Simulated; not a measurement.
# Band-structure calculation of Zr5Al4 (part 2 of 2)

The same run, continued: Zr5Al4 (P6₃/mcm, 18 atoms in the cell); DFT PBEsol, scalar-relativistic, plane waves, PAW, no spin polarisation; cutoff 420 eV, 6×6×6 k-mesh, Gaussian smearing of 0.1 eV. The structure derives from a Materials Project entry.

Geometry of the input (Å; fractional positions):
```
8.3792  0.0000  0.0000
-4.1896  7.2566  0.0000
0.0000  0.0000  5.7271
Zr 0.2920  0.2920  0.7500
Zr -0.0000  0.7080  0.7500
Zr -0.0000  0.2920  0.2500
Zr 0.7080  0.0000  0.7500
Zr 0.3333  0.6667  0.5000
Zr 0.7080  0.7080  0.2500
Zr 0.2920  0.0000  0.2500
Zr 0.6667  0.3333  0.5000
Zr 0.6667  0.3333  0.0000
Zr 0.3333  0.6667  0.0000
Al 0.0000  0.6317  0.2500
Al 0.3683  0.3683  0.2500
Al 0.6317  0.0000  0.2500
Al 0.0000  0.0000  0.0000
Al 0.3683  0.0000  0.7500
Al 0.6317  0.6317  0.7500
Al 0.0000  0.0000  0.5000
Al -0.0000  0.3683  0.7500
```

## Output, continued
```
  k-point 1: bands = ["-36.5096", "-36.4997", "-36.4997", "-36.4946", "-36.4946", "-36.4927", "-36.2418", "-36.2363", "-36.0961", "-36.0960", "-14.9482", "-14.9458", "-14.7742", "-14.7742", "-14.7609", "-14.7283", "-14.7283", "-14.6668", "-14.6548", "-14.6548", "-14.6507", "-14.6507", "-14.6460", "-14.5763", "-14.5763", "-14.5647", "-14.5647", "-14.5512", "-14.5434", "-14.4272", "-14.2491", "-14.2491", "-14.2469", "-14.2469", "-14.1793", "-14.1793", "-14.1658", "-14.1658", "-13.7317", "-13.7309", "3.9543", "6.3639", "6.5907", "6.5907", "6.6286", "6.6286", "6.6459", "7.9840", "8.5084", "8.7496", "8.7496", "9.2752", "9.4430", "9.4430", "9.7230", "9.7230", "10.1900", "10.2666", "10.2666", "10.2943", "10.4010", "10.5024", "10.5024", "10.5511", "10.5511", "11.1124", "11.2627", "11.2627", "11.3148", "11.3148", "11.6910", "12.0095", "12.0095", "12.1335", "12.1335", "12.4053", "12.6356", "12.7897", "13.3570", "13.3570", "13.4369", "13.7714", "13.7714", "14.1001", "14.1045", "14.1045", "14.3208", "14.3862", "14.3862", "14.7003", "14.7003", "14.7758", "15.1934", "15.1934", "15.3265", "15.5827", "15.5827", "15.8265", "15.9172", "15.9172", "16.1724", "16.1724", "16.3683", "16.3683", "16.4228", "16.9815", "17.2357", "17.2357", "17.4033", "17.5447", "17.5447", "17.5449", "17.5449", "17.5789", "18.5538", "18.6399", "18.6399"]
  k-point 2: bands = ["-36.5057", "-36.4986", "-36.4986", "-36.4959", "-36.4956", "-36.4956", "-36.2115", "-36.2075", "-36.1273", "-36.1264", "-14.8056", "-14.7713", "-14.7713", "-14.7577", "-14.7459", "-14.7406", "-14.7406", "-14.6720", "-14.6720", "-14.6667", "-14.6667", "-14.6309", "-14.5803", "-14.5662", "-14.5490", "-14.5402", "-14.5402", "-14.5295", "-14.5295", "-14.4106", "-14.2539", "-14.2539", "-14.2517", "-14.2517", "-14.1877", "-14.1877", "-14.1794", "-14.1794", "-13.9864", "-13.9793", "4.3786", "5.8403", "6.6330", "6.8413", "6.8413", "6.9244", "6.9244", "7.5351", "8.4072", "8.4072", "8.9041", "8.9041", "8.9636", "9.7217", "9.7472", "9.7472", "9.9781", "10.0755", "10.0755", "10.6798", "10.6798", "10.6828", "10.6828", "10.7204", "10.8522", "11.2589", "11.3703", "11.3703", "11.4818", "11.4818", "12.0051", "12.0602", "12.0602", "12.1538", "12.1538", "12.1868", "12.3285", "12.6622", "13.1582", "13.1582", "13.4703", "13.8133", "13.8133", "13.8622", "13.8622", "14.3205", "14.3593", "14.3993", "14.3993", "14.7855", "14.8503", "14.8503", "14.9388", "14.9388", "15.1004", "15.1004", "15.5019", "15.5019", "15.5438", "15.5617", "16.0477", "16.3524", "16.3524", "16.5828", "16.6075", "16.6075", "16.6698", "16.9040", "16.9040", "17.5437", "17.5437", "17.5791", "18.1148", "18.1148", "18.5686", "18.9680", "18.9680"]
  k-point 27: bands = ["-36.4984", "-36.4984", "-36.4984", "-36.4984", "-36.4981", "-36.4981", "-36.1685", "-36.1685", "-36.1685", "-36.1685", "-14.7710", "-14.7710", "-14.7323", "-14.7323", "-14.7323", "-14.7323", "-14.6593", "-14.6593", "-14.6593", "-14.6593", "-14.6249", "-14.6249", "-14.5940", "-14.5940", "-14.5521", "-14.5521", "-14.5521", "-14.5521", "-14.2968", "-14.2968", "-14.2968", "-14.2968", "-14.2262", "-14.2262", "-14.2089", "-14.2089", "-14.2089", "-14.2089", "-14.2004", "-14.2004", "5.4415", "5.4415", "6.4034", "6.4034", "6.4034", "6.4034", "7.1956", "7.1956", "8.7702", "8.7702", "8.7702", "8.7702", "9.8930", "9.8930", "10.0244", "10.0244", "10.0244", "10.0244", "10.6322", "10.6322", "10.6322", "10.6322", "10.6891", "10.6891", "10.9794", "10.9794", "11.5007", "11.5007", "11.5007", "11.5007", "11.6397", "11.6397", "12.3884", "12.3884", "12.3884", "12.3884", "12.5988", "12.5988", "13.4505", "13.4505", "13.4505", "13.4505", "13.6110", "13.6110", "13.8263", "13.8263", "13.8263", "13.8263", "13.9242", "13.9242", "14.5415", "14.5415", "14.5415", "14.5415", "15.4057", "15.4057", "15.5682", "15.5682", "15.5682", "15.5682", "16.0104", "16.0104", "16.6753", "16.6753", "16.6753", "16.6753", "16.7265", "16.7265", "17.7708", "17.7708", "17.8212", "17.8212", "17.8212", "17.8212", "18.1811", "18.1811", "18.8845"]
--- Löwdin populations: 18 sites ---
  site symbol       q [e]
     0     Zr     11.7284
     1     Zr     11.7284
     2     Zr     11.7284
     3     Zr     11.7284
     4     Zr     11.6977
     5     Zr     11.7284
     6     Zr     11.7284
     7     Zr     11.6977
     8     Zr     11.6977
     9     Zr     11.6977
    10     Al      3.3197
    11     Al      3.3197
    12     Al      3.3197
    13     Al      3.1185
    14     Al      3.3197
    15     Al      3.3197
    16     Al      3.1185
    17     Al      3.3197
  spilling = 0.004752 (of n_electrons = 144.000000)
```

## File populations.tsv
```
# site	symbol	l	j	q
# orbitals = lowdin
# n_electrons = 144.000000
# spilling = 0.004752
0	Zr	0_4S	-	1.901585
0	Zr	0_5S	-	0.509194
0	Zr	1_4P	-	5.966944
0	Zr	2_4D	-	3.350631
1	Zr	0_4S	-	1.901585
1	Zr	0_5S	-	0.509194
1	Zr	1_4P	-	5.966944
1	Zr	2_4D	-	3.350631
2	Zr	0_4S	-	1.901585
2	Zr	0_5S	-	0.509194
2	Zr	1_4P	-	5.966944
2	Zr	2_4D	-	3.350631
3	Zr	0_4S	-	1.901585
3	Zr	0_5S	-	0.509194
3	Zr	1_4P	-	5.966944
3	Zr	2_4D	-	3.350631
4	Zr	0_4S	-	1.915774
4	Zr	0_5S	-	0.570970
4	Zr	1_4P	-	5.964604
4	Zr	2_4D	-	3.246315
5	Zr	0_4S	-	1.901585
5	Zr	0_5S	-	0.509194
5	Zr	1_4P	-	5.966944
5	Zr	2_4D	-	3.350631
6	Zr	0_4S	-	1.901585
6	Zr	0_5S	-	0.509194
6	Zr	1_4P	-	5.966944
6	Zr	2_4D	-	3.350631
7	Zr	0_4S	-	1.915774
7	Zr	0_5S	-	0.570970
7	Zr	1_4P	-	5.964604
7	Zr	2_4D	-	3.246315
8	Zr	0_4S	-	1.915774
8	Zr	0_5S	-	0.570970
8	Zr	1_4P	-	5.964604
8	Zr	2_4D	-	3.246315
9	Zr	0_4S	-	1.915774
9	Zr	0_5S	-	0.570970
9	Zr	1_4P	-	5.964604
9	Zr	2_4D	-	3.246315
10	Al	0_3S	-	0.991005
10	Al	1_3P	-	2.328647
11	Al	0_3S	-	0.991005
11	Al	1_3P	-	2.328647
12	Al	0_3S	-	0.991005
12	Al	1_3P	-	2.328647
13	Al	0_3S	-	0.960827
13	Al	1_3P	-	2.157696
14	Al	0_3S	-	0.991005
14	Al	1_3P	-	2.328647
15	Al	0_3S	-	0.991005
15	Al	1_3P	-	2.328647
16	Al	0_3S	-	0.960827
16	Al	1_3P	-	2.157696
17	Al	0_3S	-	0.991005
17	Al	1_3P	-	2.328647
```

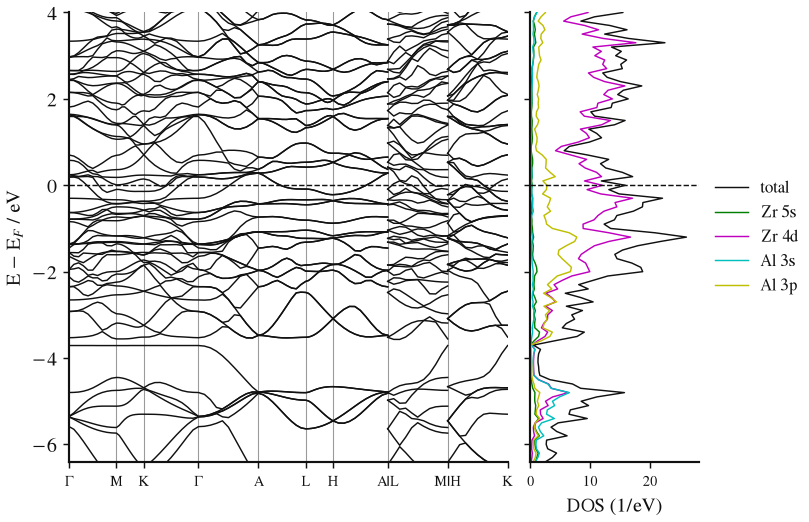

*Band structure along Γ–M–K–Γ–A–L–H–A|L–M|H–K and density of states (projected on Löwdin-orthogonalised atomic shells), with energies from the Fermi level.*

Bands cross the Fermi level: a metal at this level of theory.

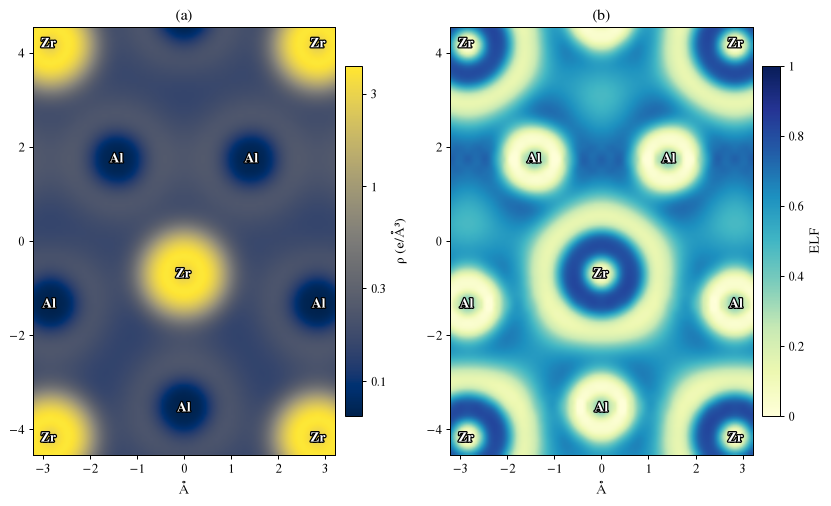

*(a) valence pseudo-density; (b) ELF on the (11̄0) plane of the conventional cell.*

Atoms in the plane: Zr and Al. Zr–Al (2.85 Å): ρ at the midpoint is about 0.21 e/Å³; the ELF is about 0.25 at the midpoint; no localised pair between them. Al–Al (2.86 Å): ρ is about 0.23 e/Å³ halfway; the ELF is about 0.75 at the midpoint. Zr–Al (2.93 Å): ρ is about 0.19 e/Å³ halfway; the ELF is about 0.25 at the midpoint; no localised pair between them. Away from the nuclei the density in this plane falls to 0.15 e/Å³ at its lowest. The strong features right at Zr lie inside the PAW spheres (semicore, d or f shells) and say nothing about bonding. In a PAW calculation such maps are meaningful between the atoms, not at the nuclei.

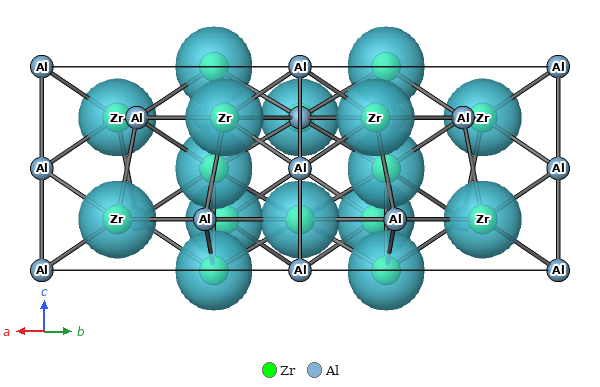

*Isosurface of the valence charge density (pseudo) at 0.4 e/Å³ (cyan), seen along [110]. Sticks mark near contacts. The outline is the cell set on symmetry axes.*

At this value the density breaks into separate islands; it holds about 60 % of the electrons treated as valence (semicore included). It is pinched off along the Zr–Al (2.82 Å), Zr–Zr (2.86 Å), Al–Al (2.86 Å) and Zr–Al (2.93 Å) contacts. On the grid the lowest density along these lines, outside the cores, is 0.22 e/Å³ (Zr–Al, 2.82 Å), 0.26 e/Å³ (Zr–Zr, 2.86 Å), 0.23 e/Å³ (Al–Al, 2.86 Å) and 0.19 e/Å³ (Zr–Al, 2.93 Å).

Cost: the PBEsol single point behind this (18 atoms in its input) needed 43 s of wall time on 8 threads of virtual AMD Turin (Zen 5), with a peak memory of 3.3 GiB. Command: `dft run input.yaml --threads 8 --pin off --max-ram 22528MiB --backend cpu --events-out ev --progress --plain --runs-dir out`. The host was shared with other jobs. The program was a development build.
